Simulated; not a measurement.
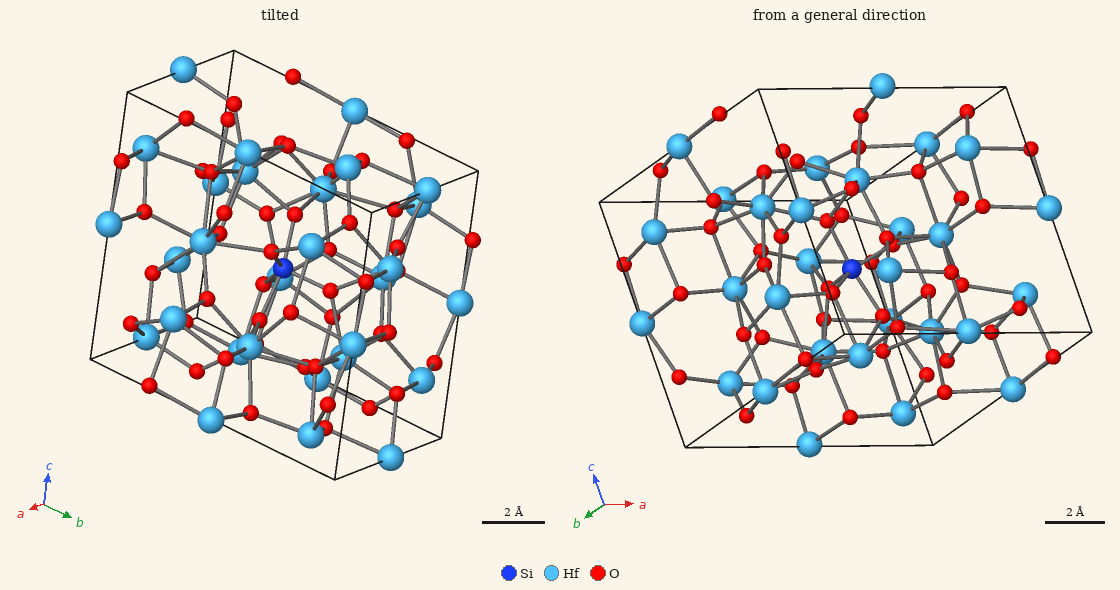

Shown here is a ball-and-stick view of the crystal, taken slightly off an axis and from a general direction. The supercell is drawn as a box. The host is HfO₂, in a cell of 48 sites, and the cell carries a charge of +1.

What defect is present?

Silicon on a hafnium site (a substitutional impurity). It is bonded to five O at about 1.7 to 1.9 Å. Some metal-metal contacts may not be counted.

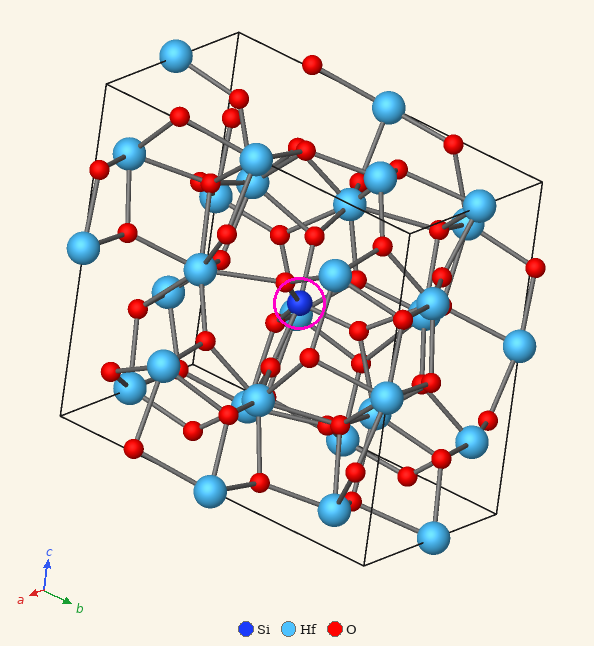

The same cell with a ring at the defect's site.

Origin of the cell: a structure listed in the Materials Project, repeated into a supercell with a point defect put in. Earlier steps of the study, as a rule a relaxation of our own, may have changed the cell and positions, so they can lie some per cent off the listed ones. It was set up as input for a calculation with the program.

Timing: the PBE relaxation behind this (48 atoms in its input) was stopped at its time limit after 42 min of wall time on 4 threads of AMD EPYC 7B13 (Zen 3), with a peak memory of 4.2 GiB. The machine was shared, so the time is rough. The program was a development build.
